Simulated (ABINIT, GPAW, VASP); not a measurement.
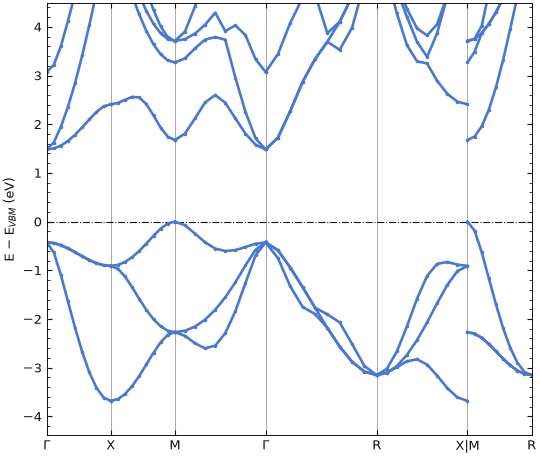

Band structure. Energies are counted from the top of the valence band.

Which system does the plot belong to?
A. CsCl-type BaTe, space group Pm-3m (No. 221), 2 atoms in the cell (cubic a = 4.262 Å); HSE06
B. TiP, space group P6_3/mmc (No. 194), 4 atoms in the cell (a = 4.234 Å, c = 4.871 Å (hexagonal axes)); PBEsol+U
C. In, space group I4/mmm, 1 atom in the primitive cell (a = 3.251 Å, c = 4.947 Å (tetragonal axes)); PW91

Answer. A. The material is gapped. The gap along this path is 1.48 eV and indirect, from the valence-band top at M to the conduction-band bottom at Γ; the smallest direct gap is 1.68 eV, at M. The top valence level at M is a single band, not degenerate (spin aside). The direct gaps are 3.32 eV at X, 1.68 eV at M and 1.91 eV at Γ. A simple cubic lattice: the path Γ–X–M–Γ–R–X|M–R runs through the special points of its Brillouin zone.

VASP; HSE06, VASP PAW PBE potentials, release 64 (Ba_sv, Te), no spin polarisation, no spin-orbit coupling, 4×4×4 k mesh, 520 eV cutoff, Gaussian smearing of 0.02 eV.

The PAW data sets were made with another functional. Spin-orbit coupling is left out, which matters for Ba and Te. The k mesh is thin for exact exchange. The usual form of BaTe is rocksalt.

Wall time: PBEsol+U band structure in GPAW (4 atoms), 2.4 min on one thread of Arm Neoverse V2. The hosts were shared with other jobs, which can slow a run.
